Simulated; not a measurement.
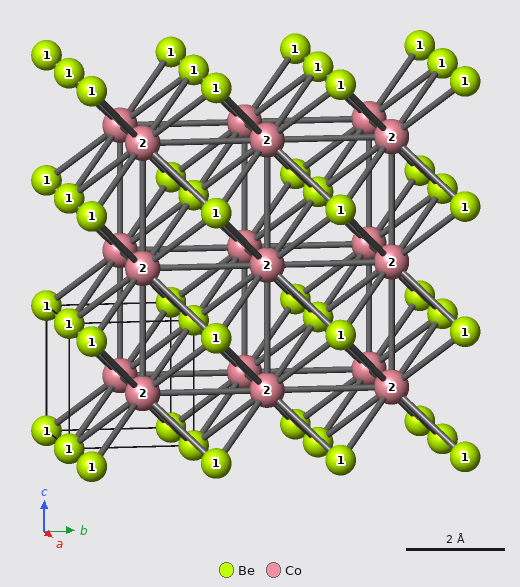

The starting point is a crystal of BeCo (set up in Pm-3m). A ball-and-stick model of the cell of the calculation, repeated 2 × 3 × 3 with one cell outlined, seen slightly off an axis.

Level of theory: DFT PBE, scalar-relativistic, plane waves, PAW. Settings: plane-wave cutoff 420 eV; k-point mesh 16 × 16 × 16; occupations gaussian; smearing width 0.1 eV; collinear spin.

Change: Biaxial strain in the a–b plane, +2.0 %, is applied. The c axis and the atoms are relaxed.

The input:
```yaml
crystal:
  lattice:
    - [2.6446594565, 0.0, 0.0]
    - [0.0, 2.6446594565, 0.0]
    - [0.0, 0.0, 2.5616897481]
  atoms:
    - { symbol: Be, position: [0.0, 0.0, 0.0] }
    - { symbol: Co, position: [0.5, 0.5, 0.5], spin: 0.47 }
basis:
  ecutwfc: 420
kpoints:
  mp_grid: { grid: [16, 16, 16] }
hamiltonian:
  xc: pbe
scf:
  occupations: { method: gaussian, width: 0.1 }
output:
  forces: true
  stress: true
  eigenvalues: true
  populations: true
magnetization:
  spin_polarized: true
relax:
  adjacent_minimum: "off"
  f_tol: 0.008
  max_steps: 40
  cell: { stress_tol: 0.015, fix: [a, b, gamma] }
```

Command:
```bash
dft run input.yaml --threads 1 --pin off --max-ram 1331MiB --backend cpu --events-out ev --progress --plain --runs-dir out
```

Question: Predict the response.

Answer: Cell: a = b 2.593 → 2.645 Å (+2.0 %), c 2.593 → 2.550 Å (−1.7 %). Volume +2.3 %. No atom moves by more than 0.005 Å relative to the cell. Near-neighbour distances before and after: Co–Co 2.593 → 2.550 to 2.645 Å, Be–Co 2.245 → 2.263 Å. The space group (tolerance 0.01 Å) goes from Pm-3m (No. 221) to P4/mmm (No. 123). It costs 6.9 meV per atom. The pressure goes from 0.0 to −4.1 GPa. The principal stresses (compression positive) are 0.0 GPa along c and −6.2 GPa across it. The absolute magnetisation per cell goes from 0.47 to 0.49 μB (net moment 0.40 and 0.41 μB). It is metallic before and after.

Drawn alike, the variant:

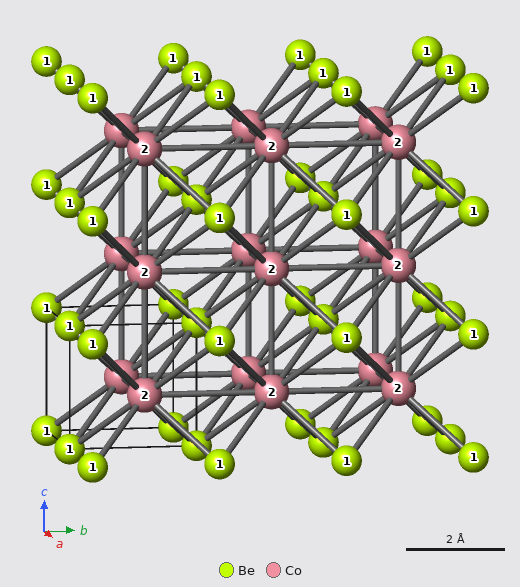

Wall time of the runs with 2 atoms in the input, where recorded: PBE single point, 10 s; PBE cell relaxation, 1.7 min. They ran on one thread (processor not recorded). The times give a sense of scale, and aren't a controlled comparison. The program was a development build.
